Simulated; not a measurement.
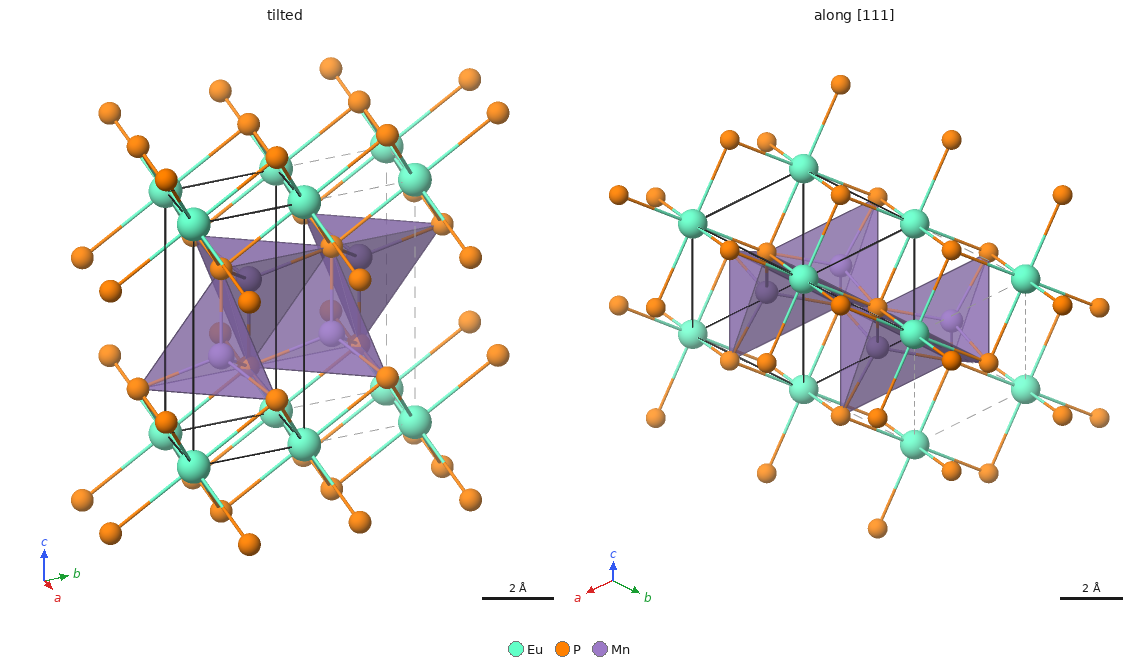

Structure drawing (polyhedral), viewed slightly off an axis and along [111]. A block of 1×2×1 cells is shown, with one conventional unit cell in solid outline. A few atoms beyond the faces are included. Cell: a = 4.143 Å, b = 4.143 Å, c = 7.034 Å, α = 90.00°, β = 90.00°, γ = 120.00°.

The solid is EuMn2P2. Its lattice is primitive hexagonal, its space group P-3m1 (No. 164). Its structure type: CaAl₂Si₂ type. Content of the cell: 1 Eu, 2 Mn, 2 P (Z = 1). The polyhedra are MnP4 tetrahedra; they share corners and edges. Eu is surrounded by six P in an octahedral arrangement at about 3.0 Å. P is coordinated by four Mn and three Eu (about 2.5 Å to Mn, 3.0 Å to Eu). Mn is coordinated by four P in a tetrahedral arrangement at about 2.5 Å. Some metal-metal contacts may not be counted. The bonds build a three-dimensional framework.

The cell started as a structure as deposited in the Crystallography Open Database. Earlier steps of the study may have refined or changed the cell and positions. It was the input of a calculation with the program.

At this level of theory the cell isn't at rest (compressed, at 8 GPa and forces up to 0.8 eV/Å), so its distances can differ from those at equilibrium, the more so the softer the solid.

The run behind this (5 atoms in its input) took 7.1 s on 2 threads (processor not recorded). The program was a development build.
